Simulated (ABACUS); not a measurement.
## Run report: ZrO2, single-point calculation (part 3 of 3)

ZrO2 (12 atoms in the cell); Kohn-Sham DFT of a periodic cell, PBE, PseudoDojo NC SR 0.4.1 PBE standard, no spin polarisation (ABACUS 3.10.1); cutoff 1142.88 eV, 5×5×5 k-mesh, fermi-dirac of 0.05 eV. The structure derives from an entry of the Crystallography Open Database.

Geometry of the input (Å; fractional positions):
```
5.1487  0.0000  0.0000
0.0000  5.2023  0.0000
-0.8478  0.0000  5.2552
Zr 0.2762  0.4603  0.7090
Zr 0.7238  0.9603  0.7910
Zr 0.7238  0.5397  0.2910
Zr 0.2762  0.0397  0.2090
O  0.0694  0.1685  0.8463
O  0.9306  0.6685  0.6537
O  0.9306  0.8315  0.1537
O  0.0694  0.3315  0.3463
O  0.4490  0.7441  0.9792
O  0.5510  0.2441  0.5208
O  0.5510  0.2559  0.0208
O  0.4490  0.7559  0.4792
```

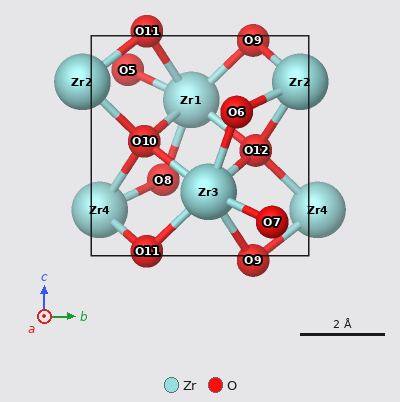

Figure 1. The structure as given in the input (ball-and-stick view of the cell of the calculation, along the a axis; atoms are numbered from 1 in the order of the input).

## Log, continued
```
 3/10 kpoint (Cartesian) = 0.077690 0.0000 0.012533 (12373 pws)
       1       -36.9271      0.0320000
       2       -36.8992      0.0320000
       3       -36.8903      0.0320000
       4       -36.8741      0.0320000
       5       -15.5023      0.0320000
       6       -15.3918      0.0320000
       7       -15.3687      0.0320000
       8       -15.2645      0.0320000
       9       -15.1722      0.0320000
      10       -15.1052      0.0320000
      11       -15.0369      0.0320000
      12       -15.0224      0.0320000
      13       -14.9341      0.0320000
      14       -14.9156      0.0320000
      15       -14.8848      0.0320000
      16       -14.8527      0.0320000
      17       -6.46144      0.0320000
      18       -5.85813      0.0320000
      19       -5.78678      0.0320000
      20       -5.67017      0.0320000
      21       -5.38937      0.0320000
      22       -5.09283      0.0320000
      23       -5.05984      0.0320000
      24       -5.02760      0.0320000
      25        5.57934      0.0320000
      26        6.03285      0.0320000
      27        6.19607      0.0320000
      28        6.28076      0.0320000
      29        6.42193      0.0320000
      30        6.44898      0.0320000
      31        7.16228      0.0320000
      32        7.18465      0.0320000
      33        7.58474      0.0320000
      34        7.85903      0.0320000
      35        7.96067      0.0320000
      36        8.38539      0.0320000
      37        8.41481      0.0320000
      38        8.60701      0.0320000
      39        8.93370      0.0320000
      40        9.14744      0.0320000
      41        9.18348      0.0320000
      42        9.26850      0.0320000
      43        9.33874      0.0320000
      44        9.73969      0.0320000
      45        9.88562      0.0320000
      46        10.0321      0.0320000
      47        10.1588      0.0320000
      48        10.5276      0.0320000
      49        14.3172    8.38210e-22
      50        15.0976    1.39476e-28
      51        15.1853    2.41484e-29
      52        15.3131    1.87507e-30
      53        15.8241    6.83109e-35
      54        15.8444    4.54720e-35
      55        16.0071    1.75763e-36
      56        16.2800    7.48741e-39
      57        16.9297    1.70316e-44
      58        16.9737    7.05987e-45

 4/10 kpoint (Cartesian) = 0.0000 0.038445 0.0000 (12365 pws)
       1       -36.9428      0.0320000
       2       -36.8950      0.0320000
       3       -36.8775      0.0320000
       4       -36.8754      0.0320000
       5       -15.5536      0.0320000
       6       -15.5007      0.0320000
       7       -15.4702      0.0320000
       8       -15.1897      0.0320000
       9       -15.1300      0.0320000
      10       -15.0649      0.0320000
      11       -15.0263      0.0320000
      12       -14.9886      0.0320000
      13       -14.9058      0.0320000
      14       -14.9033      0.0320000
      15       -14.8872      0.0320000
      16       -14.7776      0.0320000
      17       -6.79531      0.0320000
      18       -5.92720      0.0320000
      19       -5.78414      0.0320000
      20       -5.69731      0.0320000
      21       -5.17763      0.0320000
      22       -5.17296      0.0320000
      23       -4.99145      0.0320000
      24       -4.86392      0.0320000
      25        5.70158      0.0320000
      26        5.80667      0.0320000
      27        5.93654      0.0320000
      28        6.14677      0.0320000
      29        6.50388      0.0320000
      30        6.60335      0.0320000
      31        7.23229      0.0320000
      32        7.35669      0.0320000
      33        7.49743      0.0320000
      34        7.84094      0.0320000
      35        8.18119      0.0320000
      36        8.22176      0.0320000
      37        8.60656      0.0320000
      38        8.64026      0.0320000
      39        8.92227      0.0320000
      40        8.94214      0.0320000
      41        9.09282      0.0320000
      42        9.56374      0.0320000
      43        9.58326      0.0320000
      44        9.60987      0.0320000
      45        9.82141      0.0320000
      46        9.82808      0.0320000
      47        10.3252      0.0320000
      48        10.4602      0.0320000
      49        14.9039    6.71089e-27
      50        15.0767    2.11924e-28
      51        15.3394    1.10870e-30
      52        15.3609    7.20869e-31
      53        15.6769    1.29660e-33
      54        15.7210    5.36619e-34
      55        16.1467    1.07635e-37
      56        16.3967    7.26120e-40
      57        16.4130    5.24302e-40
      58        16.9559    1.00878e-44

 5/10 kpoint (Cartesian) = 0.038845 0.038445 0.0062664 (12370 pws)
       1       -36.9372      0.0640000
       2       -36.8955      0.0640000
       3       -36.8816      0.0640000
       4       -36.8764      0.0640000
       5       -15.5230      0.0640000
       6       -15.4676      0.0640000
       7       -15.4541      0.0640000
       8       -15.2380      0.0640000
       9       -15.1211      0.0640000
      10       -15.0638      0.0640000
      11       -15.0170      0.0640000
      12       -15.0151      0.0640000
      13       -14.9415      0.0640000
      14       -14.9027      0.0640000
      15       -14.8700      0.0640000
      16       -14.8054      0.0640000
      17       -6.66826      0.0640000
      18       -5.86857      0.0640000
      19       -5.78988      0.0640000
      20       -5.72892      0.0640000
      21       -5.21610      0.0640000
      22       -5.11903      0.0640000
      23       -5.04213      0.0640000
      24       -4.95990      0.0640000
      25        5.69437      0.0640000
      26        5.94803      0.0640000
      27        6.12283      0.0640000
      28        6.14676      0.0640000
      29        6.40625      0.0640000
      30        6.70081      0.0640000
      31        7.18139      0.0640000
      32        7.35381      0.0640000
      33        7.65296      0.0640000
      34        7.76790      0.0640000
      35        7.81537      0.0640000
      36        8.35244      0.0640000
      37        8.49974      0.0640000
      38        8.68346      0.0640000
      39        8.89679      0.0640000
      40        8.98490      0.0640000
      41        9.21439      0.0640000
      42        9.38589      0.0640000
      43        9.57327      0.0640000
      44        9.68763      0.0640000
      45        9.80780      0.0640000
      46        9.88767      0.0640000
      47        10.0555      0.0640000
      48        10.4134      0.0640000
      49        14.7684    2.01956e-25
      50        14.9466    5.71759e-27
      51        15.1868    4.68750e-29
      52        15.4688    1.66362e-31
      53        15.7675    4.23708e-34
      54        15.8474    8.56689e-35
      55        16.1217    3.55302e-37
      56        16.3303    5.47663e-39
      57        16.5645    5.06606e-41
      58        16.7279    1.92728e-42

 6/10 kpoint (Cartesian) = 0.077690 0.038445 0.012533 (12354 pws)
       1       -36.9237      0.0640000
       2       -36.9009      0.0640000
       3       -36.8894      0.0640000
       4       -36.8767      0.0640000
       5       -15.4935      0.0640000
       6       -15.3966      0.0640000
       7       -15.3570      0.0640000
       8       -15.2998      0.0640000
       9       -15.1852      0.0640000
      10       -15.1445      0.0640000
      11       -15.0045      0.0640000
      12       -14.9940      0.0640000
      13       -14.9418      0.0640000
      14       -14.9131      0.0640000
      15       -14.8691      0.0640000
      16       -14.8546      0.0640000
      17       -6.40058      0.0640000
      18       -5.81565      0.0640000
      19       -5.78963      0.0640000
      20       -5.70200      0.0640000
      21       -5.41326      0.0640000
      22       -5.17064      0.0640000
      23       -5.05967      0.0640000
      24       -5.01318      0.0640000
      25        5.73260      0.0640000
      26        6.12052      0.0640000
      27        6.17586      0.0640000
      28        6.40672      0.0640000
      29        6.47884      0.0640000
      30        6.74742      0.0640000
      31        6.98801      0.0640000
      32        7.36436      0.0640000
      33        7.52152      0.0640000
      34        7.77788      0.0640000
      35        8.08511      0.0640000
      36        8.15988      0.0640000
      37        8.45344      0.0640000
      38        8.58456      0.0640000
      39        8.70021      0.0640000
      40        8.99240      0.0640000
      41        9.06832      0.0640000
      42        9.39673      0.0640000
      43        9.44148      0.0640000
      44        9.61620      0.0640000
      45        9.86130      0.0640000
      46        9.95544      0.0640000
      47        9.99541      0.0640000
      48        10.3464      0.0640000
      49        14.4891    5.37902e-23
      50        14.8528    3.73045e-26
      51        15.2883    6.15788e-30
      52        15.4383    3.06565e-31
      53        15.8143    1.66095e-34
      54        15.8950    3.30773e-35
      55        16.1030    5.15974e-37
      56        16.2456    2.98038e-38
      57        16.4933    2.10181e-40
      58        16.7897    5.59897e-43

[... levels at 4 further k points ...]

------------------------------------------------------------------------------------------
 TOTAL-FORCE (eV/Angstrom)
------------------------------------------------------------------------------------------
                       Zr1        -0.0087686633        -0.1092245009         0.0846374292
                       Zr2         0.0087686633        -0.1092245009        -0.0846374292
                       Zr3         0.0087686633         0.1092245009        -0.0846374292
                       Zr4        -0.0087686633         0.1092245009         0.0846374292
                        O1        -0.0463921291         0.0074483382        -0.0658499673
                        O2         0.0463921291         0.0074483382         0.0658499673
                        O3         0.0463921291        -0.0074483382         0.0658499673
                        O4        -0.0463921291        -0.0074483382        -0.0658499673
                        O5        -0.0192772868        -0.1112639721        -0.0301214894
                        O6         0.0192772868        -0.1112639721         0.0301214894
                        O7         0.0192772868         0.1112639721         0.0301214894
                        O8        -0.0192772868         0.1112639721        -0.0301214894
------------------------------------------------------------------------------------------

----------------------------------------------------------------
 TOTAL-STRESS (KBAR)
----------------------------------------------------------------
        43.6021283961         0.0000000000        -3.5344174830
         0.0000000000        48.4079836271         0.0000000000
        -3.5344174830         0.0000000000        42.9026060049
----------------------------------------------------------------
 TOTAL-PRESSURE: 44.970906 KBAR

 --------------------------------------------
 !FINAL_ETOT_IS -9133.6802577528960683 eV
 --------------------------------------------
```

## Standard output
```
ABACUS v3.10.1

               Atomic-orbital Based Ab-initio Computation at UStc

%%%%%%%%%%%%%%%%%%%%%%%%%%%%%%%%%%%%%%%%%%%%%%%%%%%%%%%%%%%%%%%%%%%%%%%%%%%%%%%%%%%%%%%%%%%%%%%%%%%%%%%%%
 Warning: the number of valence electrons in pseudopotential > 4 for Zr: [Kr] 4d2 5s2
 Pseudopotentials with additional electrons can yield (more) accurate outcomes, but may be less efficient.
 If you're confident that your chosen pseudopotential is appropriate, you can safely ignore this warning.
%%%%%%%%%%%%%%%%%%%%%%%%%%%%%%%%%%%%%%%%%%%%%%%%%%%%%%%%%%%%%%%%%%%%%%%%%%%%%%%%%%%%%%%%%%%%%%%%%%%%%%%%%

 UNIFORM GRID DIM        : 60 * 60 * 60
 UNIFORM GRID DIM(BIG)   : 60 * 60 * 60
 ---------------------------------------------------------
 Self-consistent calculations for electrons
 ---------------------------------------------------------
 SPIN    KPOINTS         PROCESSORS  THREADS
 1       39              4           4
 ---------------------------------------------------------
 Use plane wave basis
 ---------------------------------------------------------
 ELEMENT NATOM       XC
 Zr      4
 O       8
 ---------------------------------------------------------
 Initial plane wave basis and FFT box
 ---------------------------------------------------------
 -------------------------------------------
 SELF-CONSISTENT :
 -------------------------------------------
 START CHARGE      : atomic
 ITER       ETOT/eV          EDIFF/eV         DRHO
 DA1     -9.10856827e+03   0.00000000e+00   4.2845e+00
 DA2     -9.11639132e+03  -7.82304711e+00   5.7930e+00
 DA3     -9.13329948e+03  -1.69081574e+01   1.2026e-01
 DA4     -9.13360986e+03  -3.10389533e-01   1.8589e-02
 DA5     -9.13367616e+03  -6.62927325e-02   2.4028e-03
 DA6     -9.13367920e+03  -3.04705097e-03   2.6018e-04
 DA7     -9.13368025e+03  -1.04566196e-03   8.0628e-06
 DA8     -9.13368024e+03   7.37919718e-06   3.1605e-06
 DA9     -9.13368026e+03  -1.40693139e-05   5.7185e-07
 DA10    -9.13368026e+03  -6.61491956e-07   3.7384e-08
 DA11    -9.13368026e+03  -1.56069441e-07   9.2700e-10
----------------------------------------------------------------
 TOTAL-STRESS (KBAR)
----------------------------------------------------------------
        43.6021283961         0.0000000000        -3.5344174830
         0.0000000000        48.4079836271         0.0000000000
        -3.5344174830         0.0000000000        42.9026060049
----------------------------------------------------------------
 TOTAL-PRESSURE: 44.970906 KBAR
```

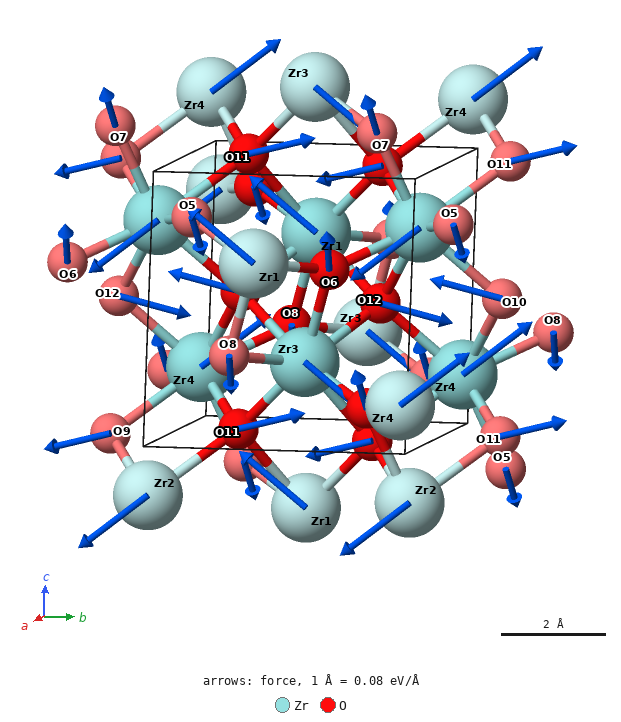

Figure 2. Forces on the atoms as blue arrows (ball-and-stick view of the cell of the calculation, seen slightly off an axis; neighbours outside the cell are drawn fainter; atoms are numbered from 1 in the order of the input). The largest act on all 4 Zr atoms (0.14 eV/Å); O9, O10, O11, O12 (0.12 eV/Å); O5, O6, O7, O8 (0.08 eV/Å). The geometry is not a stationary point of this energy.

## Summary

```tsv
quantity	value
outcome	converged
space group (tolerance 0.01 Å)	P2₁/c (14)
electrons treated	96
free energy	−9133.6803 eV
Fermi energy	12.063 eV
gap on the k-point mesh	3.69 eV
pressure	4.50 GPa
largest force (length of the vector)	0.138 eV/Å
```

Hardware: 4 MPI ranks of AMD EPYC 9R45 (Zen 5). The host was shared with other jobs.
